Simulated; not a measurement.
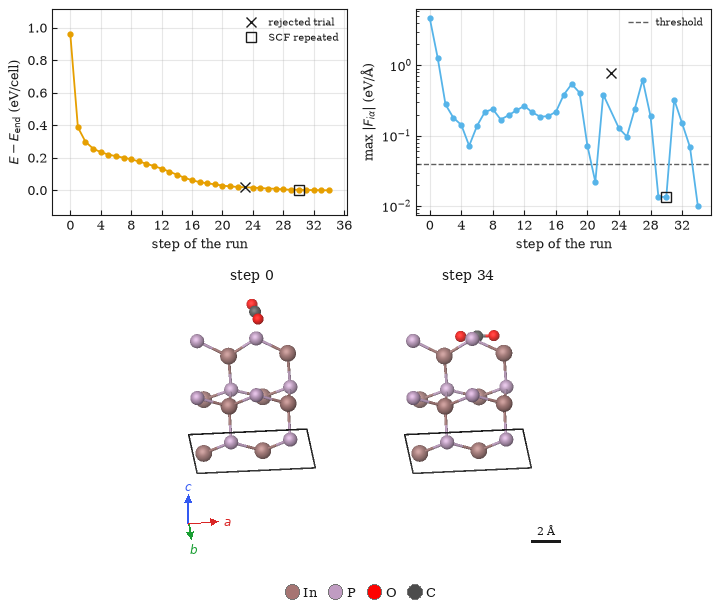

First and last geometry of a constrained relaxation of a slab of composition In₈P₈CO₂ (cut from the F-43m phase), with the history of the run. The picture is a ball-and-stick view of the cell of the calculation, outlined in the plane, without the vacuum (origin shifted), seen from a free direction.

Case: 1 CO2 a cell, tilted, over a bridge In-In site. The slab is the (1 1 0) face of InP with CO2 on it. 8 atoms are held fixed.

The calculation used DFT PBE+D3(BJ), scalar-relativistic, plane waves, PAW. Settings: plane-wave cutoff 420 eV; k-point mesh 2 × 3 × 1; occupations gaussian; smearing width 0.05 eV; no spin polarisation; dipole correction; atoms relaxed in a fixed cell; force threshold 0.04 eV/Å; at most 100 steps.

Did the run converge, and what did it change?

It converged. Over 32 accepted moves (34 points after the start) the energy falls by 0.963 eV per cell of the calculation. Largest force component left free by the constraints: 4.7 eV/Å at the start, 0.01 eV/Å at the end. The line search rejected the trial step at point 23 of the run, counted from 0. 1 step only repeated the SCF at the same geometry. The forces were under the threshold at step 21 (counted from 0), but the run went on from there. An O atom moves most: 2.41 Å at 16° to the normal (−c side). Largest moves by element: O 2.41 Å, C 1.81 Å, P 0.03 Å, In 0.03 Å. The cell stays as it was. Among the contacts that change: C–O 1.237 → 1.172 Å, In–P 2.627 → 2.621 Å, In–P 2.574 → 2.568 Å. Among the angles between lasting bonds that change: O–C–O 180.0° → 177.9°. Cost: 8.3 min on 4 threads of Intel(R) Xeon(R) Platinum 8375C CPU @ 2.90GHz (Ice Lake), with other jobs on the host, peak memory 2.4 GiB.

Limits of the set-up: the periodic images lie only 5.9 Å apart, so the values are limited by the cell's size.
